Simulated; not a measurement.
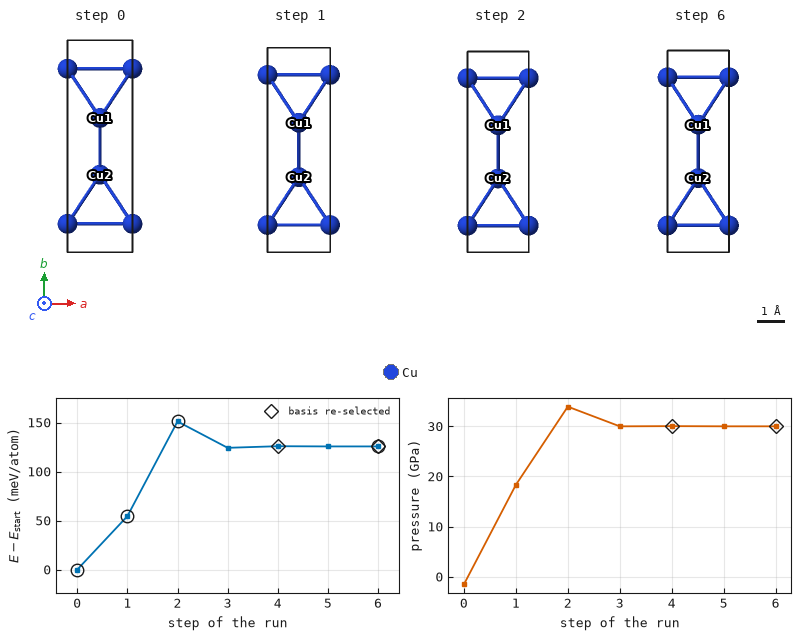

Frames of a relaxation of crystalline Cu (set up in Cmcm), marked on the history of the run. A ball-and-stick model of the conventional cell (2 times the calculation's cell), seen along the c axis. Lengths and directions refer to the drawn axes.

The run lets cell and atoms move.

Method: Kohn-Sham DFT of a periodic cell, PBEsol, built-in PAW.

Input file:
```yaml
crystal:
  lattice:
    - [1.21846369, -3.9763780104, 0.0]
    - [1.21846369, 3.9763780104, 0.0]
    - [0.0, 0.0, 2.4754955235]
  atoms:
    - { symbol: Cu, position: [0.86613335, 0.13386665, 0.75] }
    - { symbol: Cu, position: [0.13386665, 0.86613335, 0.25] }
hamiltonian:
  xc: pbesol
  pseudopotentials: { kind: paw }
kpoints:
  mp_grid: { grid: [11, 11, 11] }
scf:
  occupations: { method: fermi_dirac, width: 0.05 }
output:
  forces: true
  stress: true
  eigenvalues: true
relax:
  f_tol: 0.01
  max_steps: 40
  cell: { stress_tol: 0.05, p_target: 30.0 }
```

Run as
```bash
dft run input.yaml --threads 2 --pin off --max-ram 5632MiB --backend cpu --events-out ev --progress --plain --runs-dir out
```

What happens along the run?

After 4 accepted moves (6 points after the start) the energy has risen by 126 meV per atom. With the target pressure of 30 GPa, the enthalpy E + pV changes by −188 meV per atom. The largest force component goes from 0.0046 to 0.00023 eV/Å. The pressure goes from −1.53 to 30.00 GPa. The SCF was repeated twice at an unchanged geometry on a basis and grid sized afresh for the cell, which shifted the energy by 1.6 meV per atom at most. The largest moves relative to the cell, 0.009 Å, are those of Cu1 and Cu2. Cu2 goes along +b. The volume changes by −14.0 %, with a 2.437 → 2.307 Å (−5.3 %), b 7.953 → 7.571 Å (−4.8 %), c 2.475 → 2.363 Å (−4.5 %). Near-neighbour distances that change, for instance: Cu1–Cu2 2.463 → 2.330 Å, Cu1–Cu1 2.437 → 2.307 Å, Cu1–Cu1 (another image) 2.475 → 2.363 Å, Cu1–Cu2 (another image) 2.535 → 2.426 Å. The space group stays Cmcm (No. 63). Cost: 27 s on 2 threads of Arm Neoverse V1, on a shared host, peak memory 0.4 GiB. Energy changes below include the shifts from bases selected anew. From step 0 to 1: volume −10.0 %, energy +54.5 meV per atom. From step 1 to 2: volume −5.6 %, energy +96.6 meV per atom. From step 2 to 6: volume +1.3 %, energy −25.5 meV per atom.
